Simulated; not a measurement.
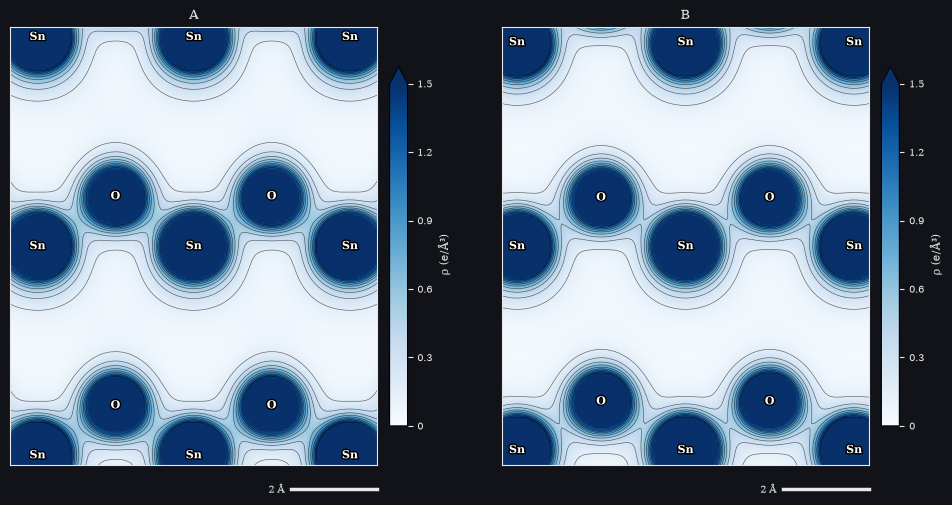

SnO. The valence charge density (pseudo) of two cells that differ in size and shape, on the (010) plane of each (indices in the axes of the calculation cell), at one length scale and on one colour scale: B has 17.9 Å³ an atom and A 15.8.

Space group P4/nmm.

These are results of DFT PBEsol+D3(BJ), scalar-relativistic, plane waves, PAW, not measurements.

The density is the valence pseudo-density of a PAW calculation; it isn't the true density close to the nuclei.

Q: What changes from the larger cell to the smaller?

A: From the larger cell to the smaller, the shortest Sn–O contact goes from 2.25 to 2.14 Å, and the density at its midpoint from 0.45 to 0.56 e/Å³; the pressure goes from −4.9 to 11 GPa; the Kohn–Sham gap goes from 0.29 eV to metallic.

Run times: of two timed runs behind this (PBEsol+D3(BJ) single point; inputs of 4 atoms), the shorter took 8.6 s of wall time and the longer 8.9 s, on one thread of Intel Xeon 6975P-C (Granite Rapids). The hosts were shared, so the times are rough. The program was a development build.
